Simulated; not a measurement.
# MnAl: the cost of one run

Method: DFT PBE, scalar-relativistic, plane waves, PAW.

2 further runs of the same task are left out: 1 that didn't finish, 1 set aside as unsound or not needed.

## 1. Starting point

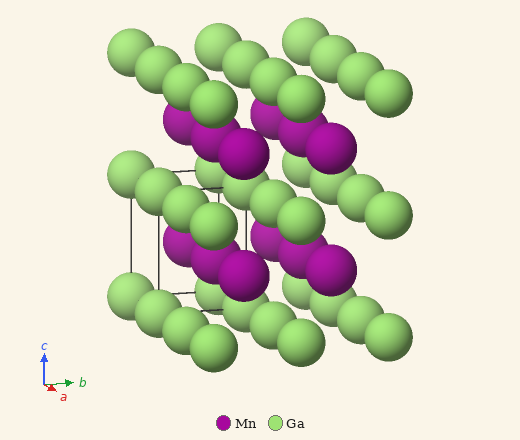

The starting structure, seen slightly off an axis (manganese purple, gallium green). 3×2×2 cells are drawn. Atoms on the faces are drawn again on the opposite ones.

Coordinates:

```
CELL_PARAMETERS angstrom
2.70506 0.00000 0.00000
0.00000 2.70506 0.00000
0.00000 0.00000 3.67149
ATOMIC_POSITIONS crystal
Mn 0.50000 0.50000 0.50000
Ga 0.00000 0.00000 0.00000
```

It goes back to an entry of the Materials Project, which need not be the stable form.

This cell was relaxed beforehand with the same method: volume 13.43 Å³/atom, gap on the mesh none (metal), site moments up to 2.6 μB.

## 2. The substitution Ga → Al

The start of MnAl: fractional positions of relaxed MnGa, cell scaled by 0.997, a guess from tabulated radii. Atoms that may carry a moment start with parallel spins.

## 3. Probe: one point at the start (MnAl)

input.yaml

```yaml
crystal:
  lattice:
    - [2.6980996084, 0.0, 0.0]
    - [0.0, 2.6980996084, 0.0]
    - [0.0, 0.0, 3.6620379204]
  atoms:
    - { symbol: Mn, position: [0.5, 0.5, 0.5], spin: 4.0 }
    - { symbol: Al, position: [0.0, 0.0, 0.0] }
basis:
  ecutwfc: 420
kpoints:
  mp_grid: { grid: [6, 6, 6] }
hamiltonian:
  xc: pbe
scf:
  occupations: { method: gaussian, width: 0.1 }
  lower_state_search: "off"
output:
  forces: true
  stress: true
  eigenvalues: true
  populations: true
magnetization:
  spin_polarized: true
```

Started as:

```sh
> dft run input.yaml --threads 1 --pin off --max-ram 1331MiB --backend cpu --events-out ev --progress --plain --runs-dir out
```

Q: Estimate wall time and peak memory on 1 thread of an x86-64 CPU, shared host.

About 1.6 s, with a peak of 0.35 GiB.
